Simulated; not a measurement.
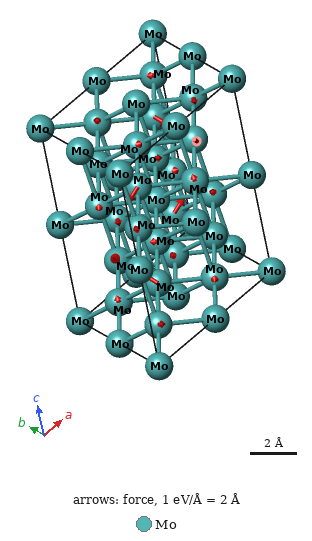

Starting geometry of a defect cell of composition Mo with the computed forces as red arrows. Style: ball-and-stick. Shown: the cell of the calculation, slightly off an axis.

Case: Mo vacancy (site a), charge +0, atoms relaxed at the host's cell.

These are results of an electronic-structure code, DFT r2SCAN, scalar-relativistic, plane waves, PAW, not measurements. (plane-wave cutoff 500 eV; k-point mesh 4 × 4 × 4; occupations gaussian; smearing width 0.1 eV; no spin polarisation; atoms relaxed in a fixed cell; force threshold 0.025 eV/Å; at most 45 steps)

### What follows when this structure is relaxed?

It isn't relaxed: the largest force vector, on Mo atoms, is 0.43 eV/Å. The atoms end up moving mostly along the starting forces (cosine between the two patterns 0.98). The largest moves, 0.032 Å, are those of Mo atoms. The lattice vectors keep their values. Near-neighbour distances that change, for instance: Mo–Mo 2.728 → 2.706 Å, Mo–Mo 2.728 → 2.745 Å. The energy falls by 55.0 meV per cell of the calculation in 2 accepted moves (3 points after the start). The largest force component goes from 0.43 to 0.016 eV/Å. The line search rejected the trial step at point 1 of the run, counted from 0. Cost: 2.1 min on 8 threads of AMD EPYC 7R43 64-Core Processor (Zen 3), with other jobs on the host, peak memory 6.3 GiB.
